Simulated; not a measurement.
```yaml
crystal:
  lattice:
    - [3.02640, 0.00000, 0.00000]
    - [0.00000, 18.11500, 0.00000]
    - [0.00000, 0.00000, 2.95420]
  atoms:
    - { symbol: Cr, position: [0.00000, 0.70370, 0.75000] }
    - { symbol: Cr, position: [0.50000, 0.20370, 0.75000] }
    - { symbol: Cr, position: [0.50000, 0.79630, 0.25000] }
    - { symbol: Cr, position: [0.00000, 0.29630, 0.25000] }
    - { symbol: Cr, position: [0.50000, 0.92766, 0.75000] }
    - { symbol: Cr, position: [0.00000, 0.42766, 0.75000] }
    - { symbol: Cr, position: [0.00000, 0.57234, 0.25000] }
    - { symbol: Cr, position: [0.50000, 0.07234, 0.25000] }
    - { symbol: B, position: [0.50000, 0.52360, 0.75000] }
    - { symbol: B, position: [0.00000, 0.02360, 0.75000] }
    - { symbol: B, position: [0.00000, 0.97640, 0.25000] }
    - { symbol: B, position: [0.50000, 0.47640, 0.25000] }
    - { symbol: B, position: [0.00000, 0.82870, 0.75000] }
    - { symbol: B, position: [0.50000, 0.32870, 0.75000] }
    - { symbol: B, position: [0.50000, 0.67130, 0.25000] }
    - { symbol: B, position: [0.00000, 0.17130, 0.25000] }
    - { symbol: B, position: [0.50000, 0.61860, 0.75000] }
    - { symbol: B, position: [0.00000, 0.11860, 0.75000] }
    - { symbol: B, position: [0.00000, 0.88140, 0.25000] }
    - { symbol: B, position: [0.50000, 0.38140, 0.25000] }
```

Space group Cmcm; the calculation finds a residual pressure of about −7 GPa at this fixed cell; spin-polarised. Net moment 1.8 μB in the 10-atom cell of the calculation; not all magnetic orders were tried.

Method: DFT PBE, scalar-relativistic, plane waves, PAW.

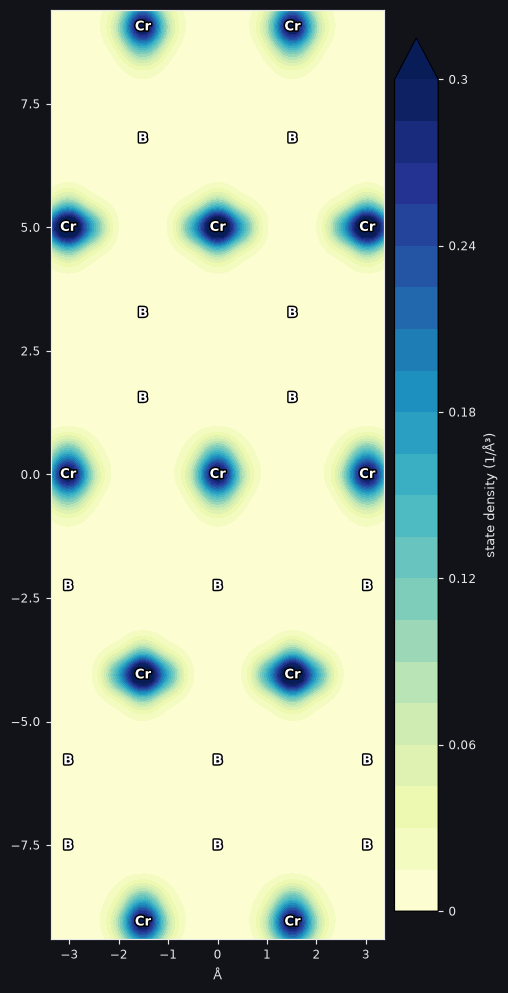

Cr$_{2}$B$_{3}$. Density of the Kohn–Sham states from −0.25 to +0.25 eV about the Fermi level (the states at the Fermi level), scaled to one electron a cell: a map on the (001) plane of the conventional cell.

In a PAW calculation such maps are meaningful between the atoms, not at the nuclei.

What is the character of these states?

Answer. Projected on a minimal set of atomic orbitals (Löwdin), they are Cr 3d (90 %).
In space (atomic cells sized by Bader volumes) the density divides as Cr about 90 % and B about 10 %.
Its net spin polarisation is +20 % (up less down).
Little of the density lies between the atoms' surroundings.

Cost of the run: 3 min on 2 threads of Arm Neoverse N1, with other jobs on the host, peak memory 1.6 GiB.
